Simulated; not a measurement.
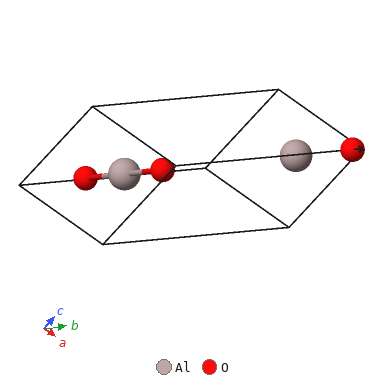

System: Al₂O₃, space group R3m (No. 160). The picture shows the cell.

Structure:
```
CELL_PARAMETERS angstrom
1.50084 0.86651 5.76671
-1.50084 0.86651 5.76671
0.00000 -1.73302 5.76671
ATOMIC_POSITIONS crystal
Al 0.80706 0.80706 0.80706
Al 0.30674 0.30674 0.30674
O 0.97183 0.97183 0.97183
O 0.41788 0.41788 0.41788
O 0.19349 0.19349 0.19349
```

Calculation: one atom of a crystal moved over a plane, all else fixed, by plane-wave density functional theory with PAW datasets, free energies less that of the undisturbed cell. Level: LDA, no spin polarisation.

```
       setting                                        value
   wave cutoff                                       420 eV
        k mesh                                     12×12×12
   occupations                                     Gaussian
smearing width                                      0.05 eV
       k shift                       (0, 0, 0) (mesh steps)
         start                                     as given
    moved atom                                            1
   direction 1  (0.7071, 0.7071, 0) (Cartesian unit vector)
   direction 2            (0, 0, 1) (Cartesian unit vector)
```

Describe the result: the map of the energy change over displacement d2 and displacement d1. The grid: displacement d2 −0.45, −0.225, 0, 0.225, 0.45 Å; displacement d1 −0.45, −0.225, 0, 0.225, 0.45 Å.

At the origin the energy is lower than all eight neighbouring grid points, so a minimum lies at or close to the given structure. The energy change is least, 0.00 eV/cell, at displacement d2 of 0 Å and displacement d1 of 0 Å, and largest, 4.92 eV/cell, at displacement d2 of 0.45 Å and displacement d1 of −0.45 Å. Near the origin the softest direction lies along displacement d1; the curvature across the valley is 2.8 times that along it.

Energy change (eV/cell); rows displacement d1 (Å), columns displacement d2 (Å):
```json
{"": "-0.45", "-0.45": "3.11", "-0.225": "1.33", "0": "0.98", "0.225": "2.28", "0.45": "4.92"}
{"": "-0.225", "-0.45": "2.36", "-0.225": "0.74", "0": "0.20", "0.225": "0.84", "0.45": "2.44"}
{"": "0", "-0.45": "2.07", "-0.225": "0.54", "0": "0.00", "0.225": "0.53", "0.45": "1.92"}
{"": "0.225", "-0.45": "2.53", "-0.225": "0.82", "0": "0.19", "0.225": "0.75", "0.45": "2.25"}
{"": "0.45", "-0.45": "4.74", "-0.225": "2.06", "0": "0.90", "0.225": "1.38", "0.45": "3.12"}
```

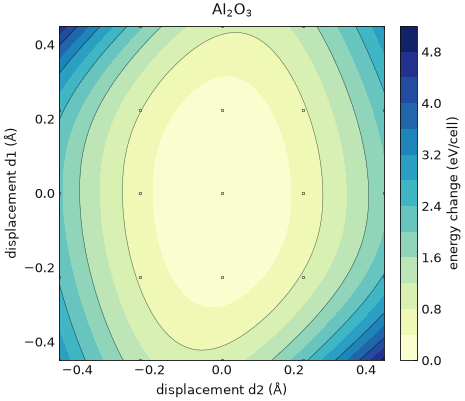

Note: reference crystal is not relaxed.

Run times: 25 of the runs behind this (LDA single point; inputs of 5 atoms) took 4 to 48 s of wall time each (median 19 s), on one thread of Intel Xeon at 2.5 GHz (Skylake/Cascade Lake) or virtual AMD Turin (Zen 5). Launch command: `dft run input.yaml --threads 1 --pin off --max-ram 2560MiB --backend cpu --events-out ev --progress --plain --runs-dir out`. The hosts were shared with other jobs. The program was a development build.
